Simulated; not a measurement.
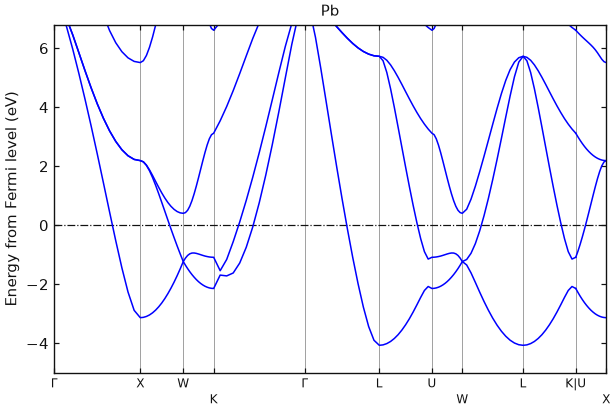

Write a caption that states what the plot shows.

Band structure of fcc Pb, space group Fm-3m (No. 225), 1 atom in the primitive cell (cubic a = 4.950 Å). Method: PBEsol, built-in PAW, no spin polarisation, no spin-orbit coupling, 9×9×9 k mesh, 420 eV cutoff, Fermi-Dirac smearing of 0.05 eV. Energies are counted from the Fermi level.

A metal: 2 bands cross the Fermi level along this path. Bands cross the Fermi level on Γ–X, X–W, K–Γ, Γ–L, L–U, W–L, L–K and U–X, and not on W–K and U–W. At U the nearest levels lie 1.09 eV below and 3.12 eV above the Fermi level.

Spin-orbit coupling is left out, which matters for Pb. The PAW data sets were made with another functional.

The PBEsol band structure behind this took 1.4 s (wall time) on 2 threads of Arm Neoverse V1, with a peak memory of 0.29 GiB. The host was shared with other jobs. The program was a development build.
